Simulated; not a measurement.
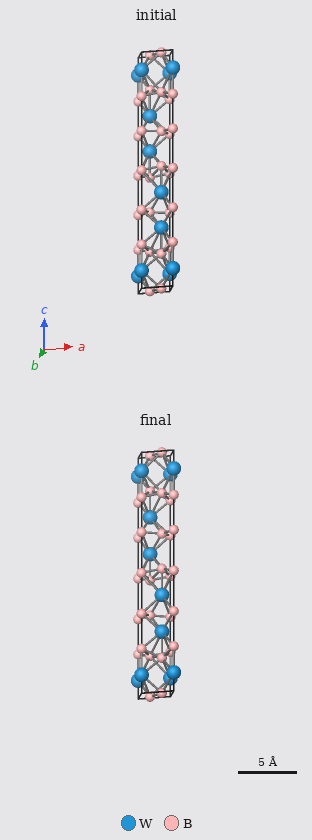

The structure of crystalline B5W2 (set up in R-3m) before (top) and after (bottom) a relaxation, at one scale.

The picture is a ball-and-stick view of the conventional cell (3 times the calculation's cell), seen from a free direction. Lengths and directions refer to the drawn axes.

The run lets cell and atoms move.

Method: Kohn-Sham DFT of a periodic cell, PBE, built-in PAW.

The input:
```yaml
crystal:
  lattice:
    - [1.5055, 0.8692008303, 6.9766666667]
    - [-1.5055, 0.8692008303, 6.9766666667]
    - [0.0, -1.7384016605, 6.9766666667]
  atoms:
    - { symbol: W, position: [0.925, 0.925, 0.925] }
    - { symbol: W, position: [0.075, 0.075, 0.075] }
    - { symbol: B, position: [0.5, 0.5, 0.5] }
    - { symbol: B, position: [0.667, 0.667, 0.667] }
    - { symbol: B, position: [0.333, 0.333, 0.333] }
    - { symbol: B, position: [0.814, 0.814, 0.814] }
    - { symbol: B, position: [0.186, 0.186, 0.186] }
hamiltonian:
  xc: pbe
  pseudopotentials: { kind: paw }
kpoints:
  mp_grid: { grid: [7, 7, 7] }
scf:
  occupations: { method: fermi_dirac, width: 0.05 }
output:
  forces: true
  stress: true
  eigenvalues: true
relax:
  f_tol: 0.01
  max_steps: 40
  cell: { stress_tol: 0.05 }
```

Launched with:
```bash
dft run input.yaml --threads 4 --pin off --max-ram 11264MiB --backend cpu --events-out ev --progress --plain --runs-dir out
```

Summarise the run.

After 6 accepted moves (8 points after the start) the energy has fallen by 55.8 meV per atom. The largest force component goes from 0.48 to 0.00034 eV/Å. Pressure: 27.84 GPa at the start and −0.01 GPa at the end. At 2 points the geometry stayed and the basis and grid were re-selected for the new cell (energy shift of 1.3 meV per atom at most each time). The largest moves relative to the cell, 0.043 Å, are those of B atoms. By element the largest moves are B 0.043 Å, W 0.029 Å. The drawn cell changes as follows: a = b 3.011 → 3.097 Å (+2.9 %), c 20.930 → 21.344 Å (+2.0 %); the volume changes by +7.9 %. Some distances before and after: W–W 3.140 → 3.260 Å, B–W 2.347 → 2.454 Å, W–W 3.011 → 3.097 Å, B–B 1.738 → 1.791 Å. The space group stays R-3m (No. 166). The run took 10 s on 4 threads of Arm Neoverse V1, on a shared host, peak memory 0.41 GiB.
